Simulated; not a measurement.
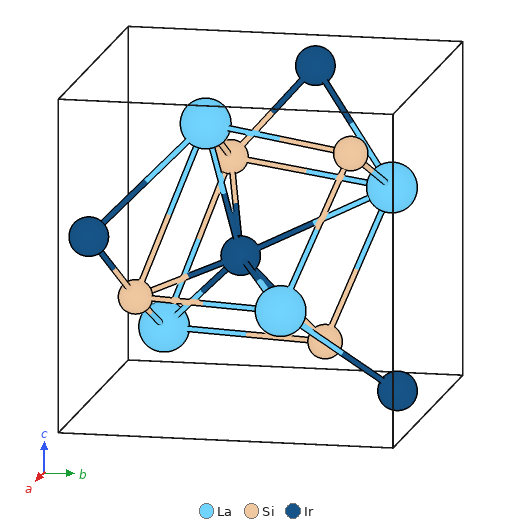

Ball-and-stick model, viewed slightly off an axis. One conventional unit cell is framed, with atoms on its boundary repeated.

The box has a = 6.430 Å, b = 6.430 Å, c = 6.430 Å, α = 90.00°, β = 90.00°, γ = 90.00°.

Bonds shown: Ir–La up to 3.63 Å, Ir–Si up to 2.95 Å, La–Si up to 4.13 Å (cut-off distances).

Question: What composition does the cell have?

Answer: LaSiIr. The cell holds 4 La, 4 Si, 4 Ir, counting shared atoms by their share.

Question: What lies around Ir?

Answer: Four La and three Si (about 3.2 Å to La, 2.3 Å to Si).

Question: What extended units do the bonds make?

Answer: The bonds build a three-dimensional framework.

Origin of the cell: a structure as deposited in the Crystallography Open Database. Earlier steps of the study may have refined or changed the cell and positions. It was the input of a calculation with the program.

At this level of theory the cell isn't at rest (stretched, at -6 GPa), so its distances can differ from those at equilibrium, the more so the softer the solid.

Run time: the LDA single point behind this (12 atoms in its input) took 8.8 s (wall time) on 4 threads of Arm Neoverse V1, with a peak memory of 0.8 GiB. Launch command: `dft run input.yaml --threads 4 --pin off --max-ram 8192MiB --backend cpu --events-out ev --progress --plain --runs-dir out`. The host was shared, and the program was a development build.
